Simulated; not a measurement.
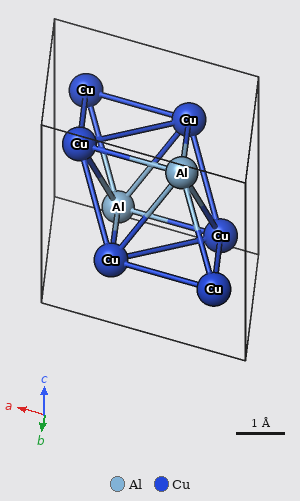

Phonons of solid AlCu3, at the zone centre. The picture is a ball-and-stick view of the cell of the calculation, seen from a free direction.

Level of theory: DFT PBEsol, scalar-relativistic, plane waves, PAW.

Input file:
```yaml
crystal:
  lattice:
    - [5.14460007, 0.0, 0.0]
    - [-2.572300035, 4.4553543529, 0.0]
    - [0.0, 0.0, 4.1761331336]
  atoms:
    - { symbol: Al, position: [0.6666666667, 0.3333333333, 0.25] }
    - { symbol: Al, position: [0.3333333333, 0.6666666667, 0.75] }
    - { symbol: Cu, position: [0.3305652769, 0.1652826384, 0.75] }
    - { symbol: Cu, position: [0.8347173616, 0.1652826384, 0.75] }
    - { symbol: Cu, position: [0.8347173616, 0.6694347231, 0.75] }
    - { symbol: Cu, position: [0.6694347231, 0.8347173616, 0.25] }
    - { symbol: Cu, position: [0.1652826384, 0.8347173616, 0.25] }
    - { symbol: Cu, position: [0.1652826384, 0.3305652769, 0.25] }
basis:
  ecutwfc: 420
kpoints:
  mp_grid: { grid: [12, 12, 8] }
hamiltonian:
  xc: pbesol
scf:
  occupations: { method: fermi_dirac, width: 0.15 }
output:
  eigenvalues: true
phonons:
  method: dfpt
  eigenvectors: true
  qmesh: [2, 2, 4]
  temperatures: { t_max: 1000, t_step: 100 }
  qpath:
    path:
      - [[0.0, 0.0, 0.0], [0.5, 0.0, 0.0], [0.33333333, 0.33333333, 0.0], [0.0, 0.0, 0.0], [0.0, 0.0, 0.5], [0.5, 0.0, 0.5], [0.33333333, 0.33333333, 0.5], [0.0, 0.0, 0.5]]
      - [[0.5, 0.0, 0.5], [0.5, 0.0, 0.0]]
      - [[0.33333333, 0.33333333, 0.5], [0.33333333, 0.33333333, 0.0]]
    npoints: 8
```

Command:
```bash
dft run input.yaml --threads 4 --pin off --max-ram 12288MiB --backend cpu --events-out ev --progress --plain --runs-dir out
```

The frequencies depend somewhat on the k-mesh and the smearing.

> Give the spectrum at this point.

The calculation's cell holds 8 atoms, so there are 21 optical modes, in 14 levels. The optical modes span 3E₂g + A₂g + E₁g + B₁u + 2B₁g + 2E₁u + E₂u + B₂u + A₁g + A₂u. No level is unstable.

| level | symmetry | frequency (cm⁻¹) | activity |
| --- | --- | --- | --- |
| 1 | E₂g | 120 | Raman-active |
| 2 | A₂g | 130 | silent |
| 3 | E₁g | 137 | Raman-active |
| 4 | E₂g | 143 | Raman-active |
| 5 | B₁u | 171 | silent |
| 6 | B₁g | 173 | silent |
| 7 | E₁u | 185 | infrared-active |
| 8 | E₂u | 193 | silent |
| 9 | B₂u | 214 | silent |
| 10 | A₁g | 230 | Raman-active |
| 11 | A₂u | 285 | infrared-active |
| 12 | E₁u | 296 | infrared-active |
| 13 | E₂g | 308 | Raman-active |
| 14 | B₁g | 311 | silent |

In this calculation the crystal has no gap, so free carriers would screen its infrared response.

The modes drawn as arrows (one member of each degenerate set), 6 of the levels:

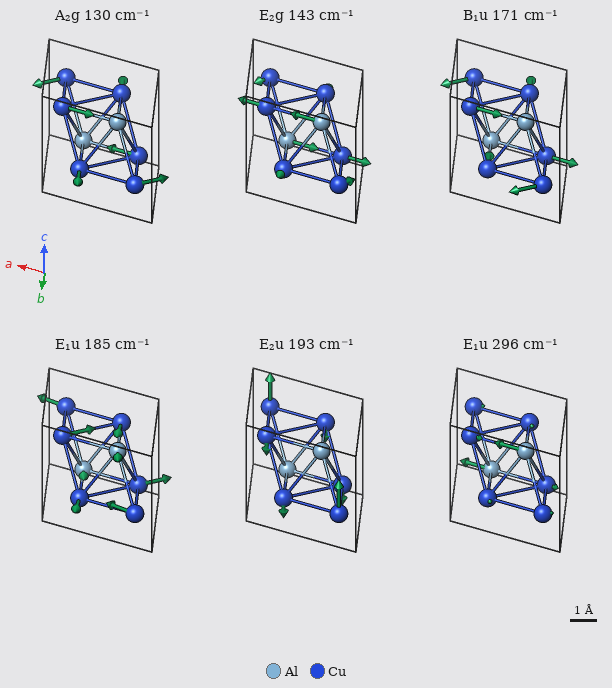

Timing: a run of the PBEsol phonon calculation behind this took 58 min of wall time on 4 threads of Arm Neoverse V2, with a peak memory of 8.2 GiB. The host was shared with other jobs. The program was a development build.
